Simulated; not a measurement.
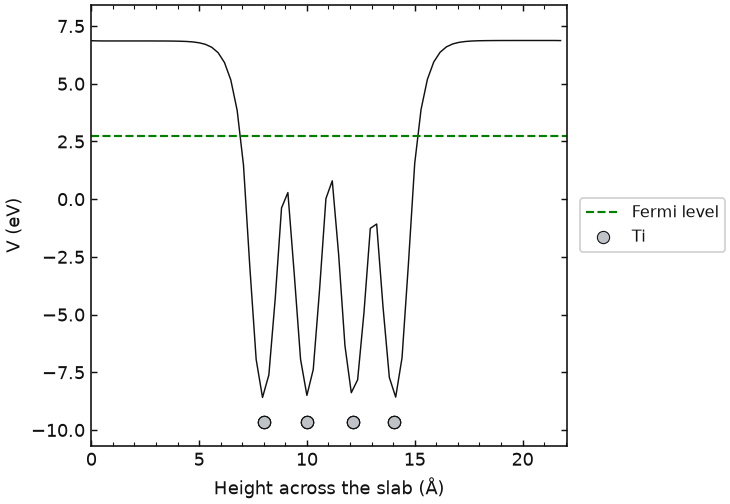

Plane-averaged electrostatic potential energy of an electron across the slab; circles at the bottom mark the heights of the atoms (positions after relaxation).

System: a (100) slab cut from Ti (Fm-3m), 16 atoms in the cell. Starting structure of the relaxation:

```
Ti
1.0
     5.71028    0.00000    0.00000
     0.00000    5.71028    0.00000
     0.00000    0.00000   22.05667
Ti
16
Direct
  0.25000 0.25000 0.36270
  0.25000 0.75000 0.36270
  0.75000 0.25000 0.36270
  0.75000 0.75000 0.36270
  0.50000 0.50000 0.45423
  0.50000 0.00000 0.45423
  0.00000 0.50000 0.45423
  0.00000 0.00000 0.45423
  0.75000 0.75000 0.54577
  0.75000 0.25000 0.54577
  0.25000 0.75000 0.54577
  0.25000 0.25000 0.54577
  0.00000 0.00000 0.63730
  0.00000 0.50000 0.63730
  0.50000 0.00000 0.63730
  0.50000 0.50000 0.63730
```

Level of theory: DFT PBE+D3(BJ), scalar-relativistic, plane waves, PAW, no spin polarisation, 4×4×1 k mesh, 420 eV cutoff, Gaussian smearing of 0.1 eV.

Q: Read off the work function of each face.

A: The work function is 4.12 eV on the top face and 4.10 eV on the bottom face. The two vacuum levels nearly agree, so the slab has next to no dipole along its normal.

Q: How thick are slab and vacuum?

A: The outermost atoms are 6.1 Å apart, which leaves 16.0 Å of vacuum in a cell 22.1 Å high.

Timing: a run of the PBE+D3(BJ) relaxation behind this (16 atoms in its input) needed 59 s on 4 threads of Intel Xeon at 2.7 GHz, with a peak memory of 1.7 GiB. The command was `dft run input.yaml --threads 4 --pin off --max-ram 10240MiB --backend cpu --events-out ev --progress --plain --runs-dir out`. The host was shared, so the time is rough. The program was a development build.
